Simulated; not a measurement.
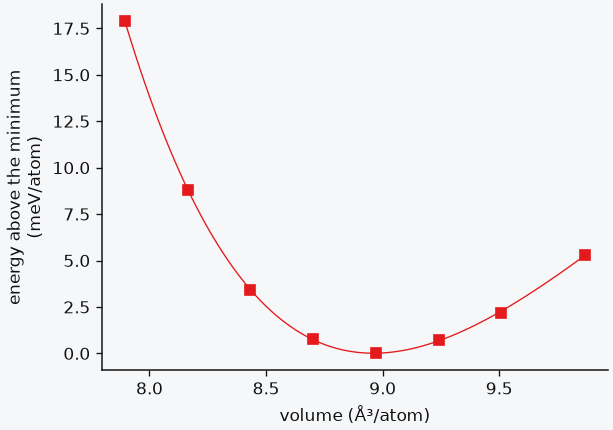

The picture above shows the energy above the minimum against volume for BN, space group P-6m2 (No. 187).

Cell as given: a = 2.506 Å, b = 2.506 Å, c = 6.597 Å, α = 90.00°, β = 90.00°, γ = 120.00°; 4 atoms.

Computed with an electronic-structure code: third-order Birch-Murnaghan fit to density functional energies at scaled volumes of the given relaxed cell, shape and atoms relaxed at each volume (as far as symmetry leaves them free); energies count from the fitted minimum; plane waves with PAW datasets, Γ-centred k mesh. Level: PBE with D3(BJ), no spin polarisation.

wave cutoff 420 eV; k mesh 12×12×4; occupations Gaussian; smearing width 0.02 eV.

### How stiff is the solid, and where is its volume at rest?

A third-order Birch–Murnaghan fit gives V0 = 8.96 Å³/atom, B0 = 27.8 GPa.

Caveats: pressure derivative unusual.

Wall times with 4 atoms in the input, where recorded: PBE+D3(BJ) fixed-volume relaxation (7 runs), 16 to 19 s each; PBE+D3(BJ) cell relaxation, 18 s. They ran on one thread of Arm Neoverse V1. Each time covers all that its run computed. The hosts were shared, and the program was a development build.
